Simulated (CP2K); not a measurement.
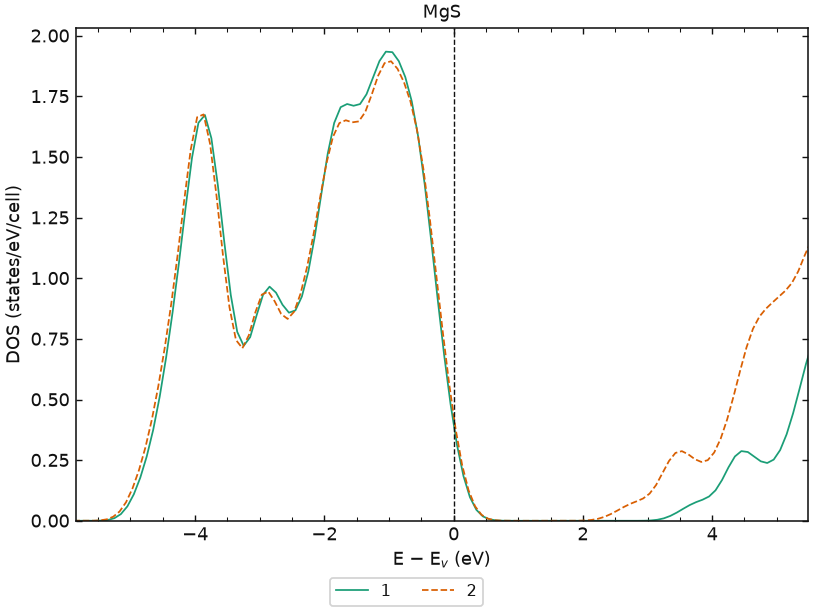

Total densities of states of rocksalt MgS, space group Fm-3m, 2 atoms in the primitive cell (cubic a = 5.203 Å), by two methods on the same cell. The DOS curves are built from the levels of the k mesh with Gaussians 0.55 eV wide, which also blur the band edges; ripples of that width can come from the mesh. Each is counted from its own valence-band top.

Q: Which curve is which? The methods: r2SCAN, LDA.

A: 1 is r2SCAN; 2 is LDA. r2SCAN gives a gap of 3.47 eV and LDA gives a gap of 2.48 eV.

Settings. r2SCAN: POTENTIAL_UZH S GTH-SCAN-q6, Mg GTH-SCAN-q10; TZVP-MOLOPT-SCAN-GTH basis, no spin polarisation, no spin-orbit coupling, 9×9×9 k mesh, Fermi-Dirac smearing of 0.05 eV (CP2K 2026.2). LDA: GTH_POTENTIALS S GTH-PADE-q6, Mg GTH-PADE-q10; TZVP-MOLOPT-PBE-GTH basis, no spin polarisation, no spin-orbit coupling, 9×9×9 k mesh, Fermi-Dirac smearing of 0.05 eV (CP2K 2026.2).

Gaps are the smallest over all k points computed. The mesh misses the band edges, which the band path finds closer together. The basis of atomic orbitals isn't converged, which shifts gaps and empty levels. LDA, GGA and most meta-GGA functionals understate gaps.

Wall times with 2 atoms in the input: LDA band structure, 13 s on one thread; r2SCAN band structure, 20 s on 2 threads. They ran on Arm Neoverse V2. Launch command of the longer: `OMP_NUM_THREADS=2 cp2k.psmp -i mgs_bands.inp -o mgs_bands.out`. This isn't a like-for-like benchmark. The hosts were shared, so the times are rough.
